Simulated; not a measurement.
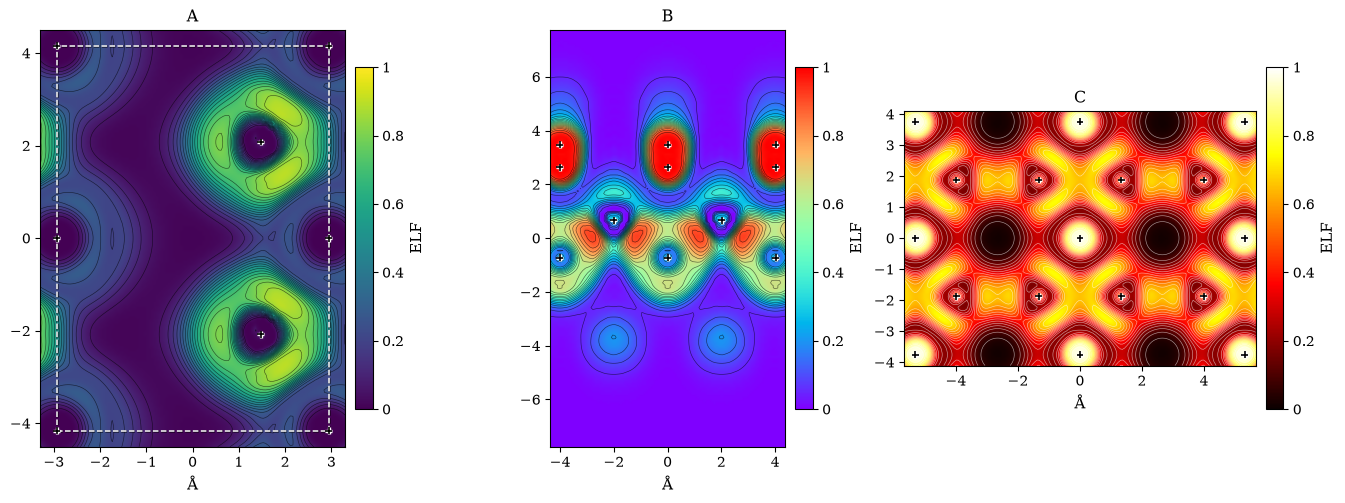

The ELF of 3 systems, each on a plane through atoms (crosses mark nuclei in the plane).

Level of theory: DFT PBEsol, scalar-relativistic, plane waves, PAW.

System 1: CoSi$_{2}$, the (011) plane of the conventional cell. Space group Fm-3m; computed without spin polarisation.

```
CELL_PARAMETERS angstrom
5.31251 0.00000 0.00000
0.00000 5.31251 0.00000
0.00000 0.00000 5.31251
ATOMIC_POSITIONS crystal
Co 0.00000 0.00000 0.00000
Co 0.50000 0.50000 0.00000
Co 0.50000 0.00000 0.50000
Co 0.00000 0.50000 0.50000
Si 0.25000 0.25000 0.25000
Si 0.75000 0.75000 0.25000
Si 0.75000 0.25000 0.75000
Si 0.25000 0.75000 0.75000
Si 0.75000 0.25000 0.25000
Si 0.25000 0.75000 0.25000
Si 0.25000 0.25000 0.75000
Si 0.75000 0.75000 0.75000
```

System 2: InP, the (110) plane of the conventional cell. Space group F-43m.

```xyz
8
Lattice="5.8782 0.0000 0.0000 0.0000 0.0000 -5.8782 0.0000 5.8782 0.0000" Properties=species:S:1:pos:R:3 pbc="T T T"
In    2.9391    0.0000   -2.9391
In    0.0000    2.9391   -2.9391
In    0.0000    0.0000    0.0000
In    2.9391    2.9391    0.0000
P     4.4086    1.4695   -4.4086
P     1.4695    4.4086   -4.4086
P     1.4695    1.4695   -1.4695
P     4.4086    4.4086   -1.4695
```

System 3: Al$_{3}$As$_{3}$H$_{2}$ (slab), the (010) plane of the calculation cell, a cut from vacuum to vacuum. Relaxed with some atoms or directions held in place (force components of up to 0.4 eV/Å remain).

**Match each panel to its system.**

Panel A is system 2, InP: the plane holds In and P. In–P (2.55 Å): the ELF peaks at about 0.90 in the valence shell of P, 0.9 Å from its nucleus, and is about 0.55 at the midpoint. Panel B is system 3, Al$_{3}$As$_{3}$H$_{2}$: the plane holds As, Al and H. H–H (0.84 Å): the ELF is about 1 at the midpoint. Panel C is system 1, CoSi$_{2}$: the plane holds Co and Si. Co–Si (2.30 Å): the ELF peaks at about 0.75 in the valence shell of Si, 0.9 Å from its nucleus, and is about 0.50 at the midpoint.

Wall times: PBEsol cell relaxation (2 runs, 2 to 3 atoms), 15 to 44 s each on one thread; PBEsol relaxation (8 atoms), 64 s on 4 threads. They ran on various AMD EPYC and Arm Neoverse processors. Launch command of the longest: `dft run input.yaml --threads 4 --pin off --max-ram 10240MiB --backend cpu --events-out ev --progress --plain --runs-dir out`. The times give a sense of scale, and aren't a controlled comparison. The hosts were shared with other jobs. The program was a development build.
